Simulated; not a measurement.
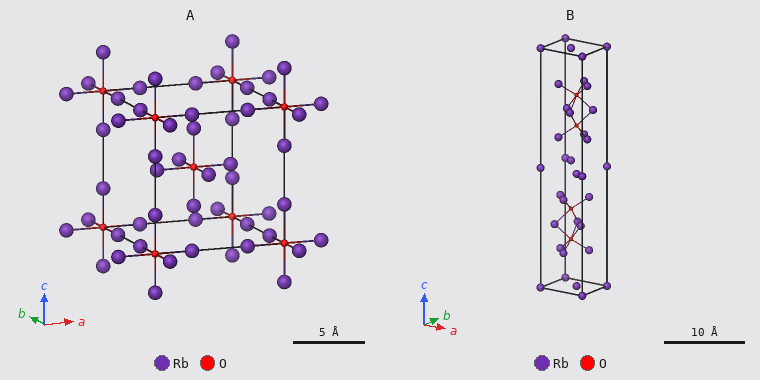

Two structures of Rb₆O, each relaxed to rest (conventional cells in solid outline, small ones repeated, not to one scale). Method: DFT PBE, scalar-relativistic, plane waves, PAW, without spin polarisation.

Which two forms are compared?

A: 14 atoms a cell on a body-centred cubic lattice, Im-3m. B: 28 atoms a cell on a primitive hexagonal lattice, P6_3/m.

Compare their energies: which is lower?

B is lower, by 25 meV/atom at this level of theory (energies at zero smearing). Volumes: A 67.4, B 67.8 Å³/atom.

One or both may be structure types tried for this composition rather than known phases.

Run times: of two timed runs behind this (PBE cell relaxation), the shorter took 3 min of wall time and the longer 12 min, on 1 to 4 threads of Arm Neoverse N1 or Arm Neoverse V1. Shared hosts; development build.
